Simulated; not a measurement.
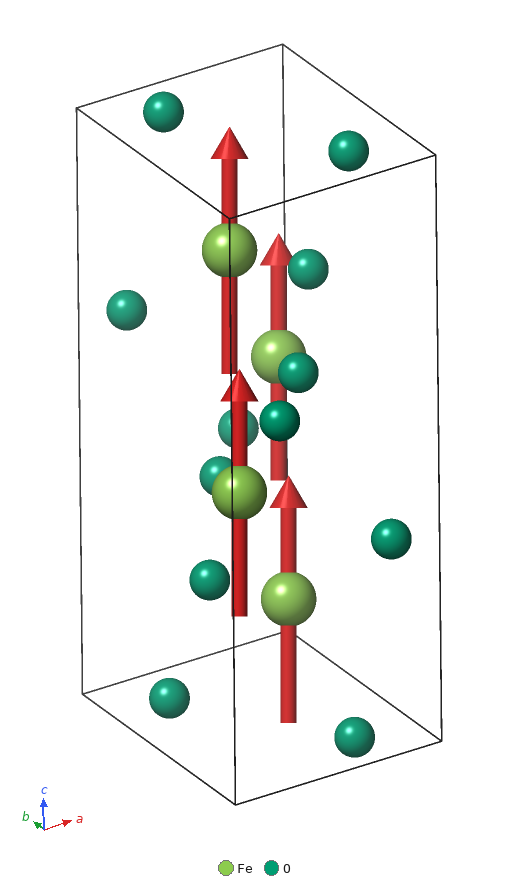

We look at a spheres-only model of the crystal slightly off an axis. Thin lines show the cell (the run's own, in a reduced setting), with boundary atoms drawn in all their periodic places. Arrows are the site magnetic moments above 0.25 μB (those induced on non-metal atoms are left out); longer means larger, and red and blue are up and down (without spin-orbit coupling the axis itself is arbitrary).

This is the state reached for FeO2. Electronic-structure method: DFT PBE, scalar-relativistic, plane waves, PAW. Parameters: a plane-wave cutoff of 420 eV, k-points about 0.17 Å⁻¹ apart, Gaussian smearing of 0.1 eV, collinear spins.

Question: Name the magnetic order and give the moments.

Answer: Ferromagnetic (within this cell). Site moments: 4 Fe +1.5 μB. The net spin moment of the whole cell is 8.0 μB, including what lies between the atoms and on sites without an arrow.

The structure comes from a structure listed in the Materials Project. It is drawn as it came out of a relaxation with DFT PBE, scalar-relativistic, plane waves, PAW.

Run time: the PBE cell relaxation behind this (12 atoms in its input) took 12 min (wall time) on 4 threads of Arm Neoverse V2, with a peak memory of 4.2 GiB. Command: `dft run input.yaml --threads 4 --pin off --max-ram 10240MiB --backend cpu --events-out ev --progress --plain --runs-dir out`. The host was shared with other jobs. The program was a development build.
